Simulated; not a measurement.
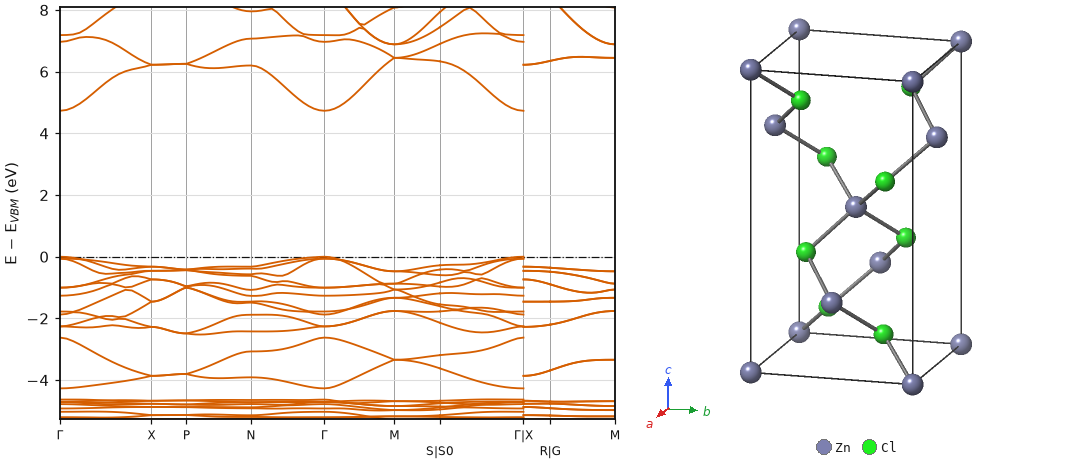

Band structure, beside the structure. Energies are counted from the top of the valence band.

Calculation on ZnCl2, space group I-42d, 6 atoms in the cell.

Computed with an electronic-structure code: DFT r2SCAN, scalar-relativistic, plane waves, PAW, no spin polarisation, 6×6×6 k mesh, 500 eV cutoff, Gaussian smearing of 0.02 eV.

Question: Is there a gap? Give its size, its kind and where the band edges lie.

Answer: An insulator. The gap along this path is 4.73 eV and direct: both edges lie at Γ.

The r2SCAN single point behind this (6 atoms in its input) took 3.5 min of wall time on one thread (processor not recorded). The program was a development build.
